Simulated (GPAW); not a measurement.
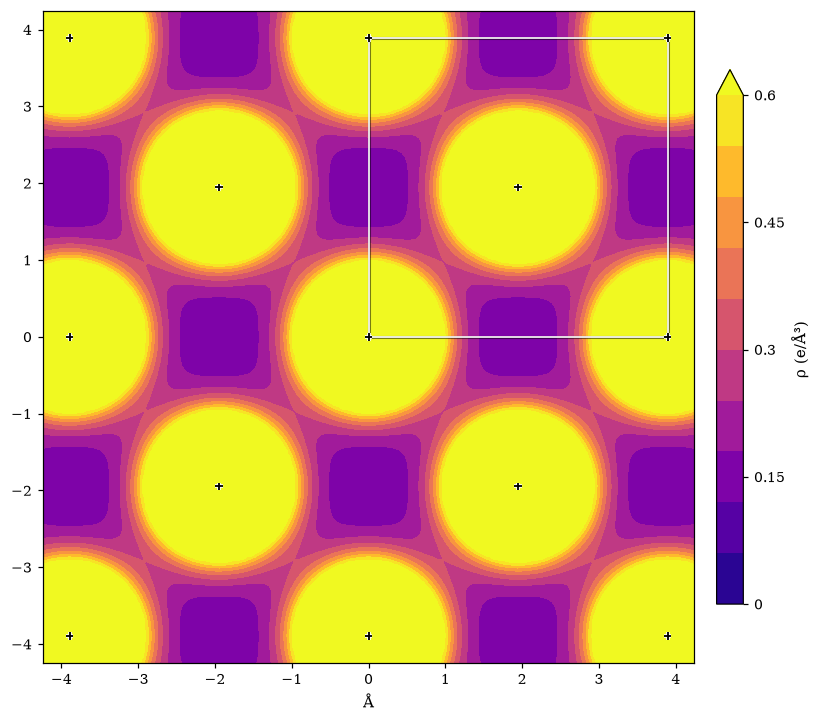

The valence charge density (pseudo) on a plane through atoms (crosses mark nuclei in the plane).

All numbers below come from GPAW, Kohn-Sham DFT of a periodic cell, PBE, GPAW PAW data sets (gpaw-data 1.2.1).

Candidates:
A. Pd, a = 3.89 Å, b = 3.89 Å, c = 3.89 Å, α = 90.00°, β = 90.00°, γ = 90.00°. Space group Fm-3m; computed pressure about 7 GPa in this cell.
B. Ta2C, a = 3.11 Å, b = 3.11 Å, c = 4.95 Å, α = 90.00°, β = 90.00°, γ = 120.00°. Space group P-3m1; computed pressure about 5 GPa in this cell.
C. Cu, a = 2.51 Å, b = 2.55 Å, c = 2.55 Å, α = 60.50°, β = 61.82°, γ = 60.98°. Space group P-1; computed pressure about 3 GPa in this cell.

Which candidate gave the map?

Answer. Candidate A: Pd on the (100) plane of the conventional cell, which holds Pd. Pd–Pd (2.75 Å): the density is about 0.3 e/Å³ at the midpoint.

Timing: 3 timed runs behind this (PBE single point) took 16 to 79 s of wall time each, on one thread of various Arm Neoverse and Intel Xeon processors. The hosts were shared with other jobs, which can slow a run.
